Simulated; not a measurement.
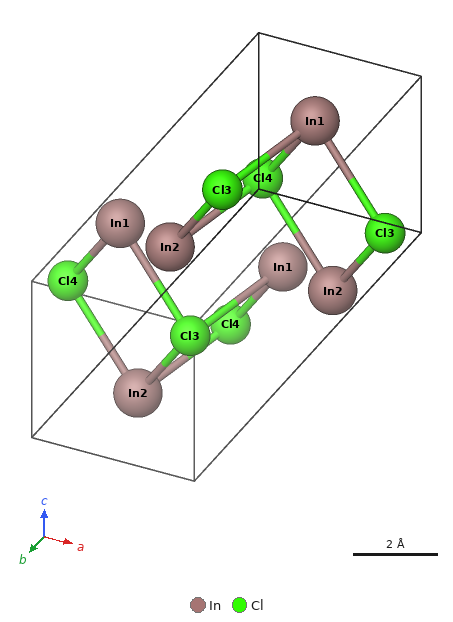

**Figure 1.** The input geometry of run A (ball-and-stick view of the cell 2 times as large as that of the calculation, set on its symmetry axes, seen at an oblique angle; atoms are numbered from 1 in the order of the input). Near neighbours in the crystal (not all of them lie inside the picture): In has 5 Cl at 2.82 to 3.16 Å; Cl has 5 In at 2.82 to 3.16 Å.

**InCl: a failed or faulty run and its cure**

System: InCl (Cmcm, 4 atoms in the cell).
Method of run A: DFT PBEsol, scalar-relativistic, plane waves, PAW.

The structure derives from a Materials Project entry. Text and figures count atoms from 1; the logs count them from 0 in places.

**The input, run A**
```yaml
crystal:
  lattice:
    - [2.1634359869, -6.1076366535, 0.0]
    - [2.1634359869, 6.1076366535, 0.0]
    - [0.0, 0.0, 4.43369647]
  atoms:
    - { symbol: In, position: [0.39030126, 0.60969874, 0.75] }
    - { symbol: In, position: [0.60969874, 0.39030126, 0.25] }
    - { symbol: Cl, position: [0.8404269, 0.1595731, 0.25] }
    - { symbol: Cl, position: [0.1595731, 0.8404269, 0.75] }
basis:
  ecutwfc: 420
  ecutrho_ratio: -4
kpoints:
  mp_grid: { grid: [2, 4, 4] }
hamiltonian:
  xc: pbesol
scf:
  occupations: { method: gaussian, width: 0.1 }
  max_iter: 56
output:
  forces: true
  stress: false
  eigenvalues: true
```

Launched with:
```bash
dft run input.yaml --threads 1 --pin off --max-ram 1331MiB --backend cpu --events-out ev --progress --plain --runs-dir out
```

Hardware: 1 CPU thread, shared host.

**Output (run A)**
```
Error: YAML parse error: error: line 13 column 18: invalid u32
  --> <input>:13:18
   |
11 | basis:
12 |   ecutwfc: 420
13 |   ecutrho_ratio: -4
   |                  ^ invalid u32
14 | kpoints:
15 |   mp_grid: { grid: [2, 4, 4] }
   |
```

> Diagnose this run and give a change of the input that cures it.

The program refused the input: “YAML parse error: error: line 13 column 18: invalid u32 --> <input>:13:18 | 11 | basis: 12 | ecutwfc: 420 13 | ecutrho_ratio: -4 | ^ invalid u32 14 | kpoints: 15 | mp_grid: { grid: [2, 4, 4] } |” The k-point mesh is coarse (a preliminary or cheap run), so energies and forces are approximate.

A run of the same system that converges differs from this input as follows (lines with − go, lines with + come):
```diff
-  ecutrho_ratio: -4
```

**Output, shortened to warnings, some set-up lines, iterations and results (run B)**
```
Warning: crystal.symmetry: narrowed to the stabiliser of the k-point mesh — unitary ops 8 → 4; excluded 4 operations that carry a point of the 2×4×4 mesh (shift [0, 0, 0]) off the mesh (the run samples exactly the mesh kpoints.mp_grid names, as under crystal.symmetry.detect: false, and its converged state has the mesh's symmetry, not the crystal's; ε∞, the Born charges and the force constants of …
Basis set: ecut = 420 eV, 2269 PW (Γ), exchange–correlation on 90×90×60 points (8 copies of the dense FFT grid, shifted against one another)
Symmetry: 4 space group operations
k-points: 18 of 32
Initial density: superposition of atomic densities (neutral atoms: chi_scale 0, normalization atom), corrected by the library's trained network
[...]
SCF iter   1: F=—  HF=-13175.501013 eV  |F-HF|=—  |Δ(HF+E_count)|=         —  Δρ=4.49e-3  dr2=3.70e-2  ethr=1.77e-3  ⟨swp⟩=6.0  Hψ=1872  notcnv=0
SCF iter   2: F=—  HF=-13175.487225 eV  |F-HF|=—  |Δ(HF+E_count)|=   1.38e-2  Δρ=1.58e-3  dr2=3.99e-3  ethr=9.26e-5  ⟨swp⟩=2.1  Hψ=686  notcnv=0
SCF iter   3: F=—  HF=-13175.486344 eV  |F-HF|=—  |Δ(HF+E_count)|=   8.81e-4  Δρ=5.03e-4  dr2=2.50e-4  ethr=9.96e-6  ⟨swp⟩=2.0  Hψ=758  notcnv=0
SCF iter   4: F=—  HF=-13175.486395 eV  |F-HF|=—  |Δ(HF+E_count)|=   5.03e-5  Δρ=1.78e-4  dr2=4.86e-5  ethr=6.24e-7  ⟨swp⟩=2.3  Hψ=761  notcnv=0
SCF iter   5: F=—  HF=-13175.486425 eV  |F-HF|=—  |Δ(HF+E_count)|=   3.08e-5  Δρ=3.60e-5  dr2=2.47e-6  ethr=1.21e-7  ⟨swp⟩=2.1  Hψ=603  notcnv=0
SCF iter   6: F=—  HF=-13175.486428 eV  |F-HF|=—  |Δ(HF+E_count)|=   2.75e-6  Δρ=9.72e-6  dr2=1.71e-7  ethr=6.19e-9  ⟨swp⟩=2.0  Hψ=792  notcnv=0
SCF iter   7: F=-13175.486428 eV  HF=-13175.486428 eV  |F-HF|=1.72e-9  |Δ(HF+E_count)|=   1.13e-7  Δρ=2.43e-6  dr2=6.44e-9  ethr=2.50e-10  ⟨swp⟩=5.2  Hψ=1626  notcnv=0
SCF 1 converged in 7 iterations: F = -13175.486428 eV  dr2 = 6.44e-9
SCF converged after 7 iterations
Free energy (F): -13175.486428 eV
Harris-Foulkes:  -13175.486428 eV  (|F-HF|=1.72e-9)
Internal energy: -13175.486428 eV  (E = F + TS)
E sigma→0 (E₀):  -13175.486428 eV
Fermi energy:    5.884537 eV
--- Per-component energies (eV) ---
  E_band       = -182.417132
  E_kinetic    = 797.848898
  E_local      = -3047.257888  (includes V_loc(G=0)·N_el)
  E_nonlocal   = 792.591723
  E_hartree    = 1149.208480
  E_xc         = -639.016276
  E_vxc        = -441.535339  (∫ρ·V_xc dr)
  E_paw        = -9440.723654  (= ΣΔE_a)
  E_vpaw       = -582.479474  (= ΣTr[D̂ρ^β])
  E_aug_tail   = 0.000239  (compensation charges beyond the density's cutoff)
  E_ewald      = -2788.766618
  E_core_change = 0.628669  (= ΣΔE_core)
  E_smearing   = -0.000000  (= −TS)
  E_closure    = 0.000000  (closes the sum)
  Σ components = -13175.486428   (vs F -13175.486428, Δ=0.00e0)
--- Forces (eV/Å), atoms counted from 1 ---
  atom   1  In    -0.00783934     0.06819015     0.00000000
  atom   2  In     0.00783934    -0.06819015     0.00000000
  atom   3  Cl    -0.00187382    -0.04406489     0.00000000
  atom   4  Cl     0.00187382     0.04406489     0.00000000
  max |Σ_I F_I| component: 6.94e-18 eV/Å
```

**The two runs side by side**

| quantity | run A | run B |
| --- | --- | --- |
| outcome | refused | converged |
| free energy per atom (eV) | – | −3293.8716 |
| gap on the mesh (eV) | – | 1.51 |
| volume per atom (Å³) | – | 29.29 |
| largest force (eV/Å) | – | 0.069 |
| SCF iterations | – | 7 |
| irreducible k-points | – | 18 |
| plane waves at Γ | – | 2269 |

Notes on run B: The k-point mesh is coarse (a preliminary or cheap run), so energies and forces are approximate. The program warns: the k-point mesh lowers the symmetry that the run can use.
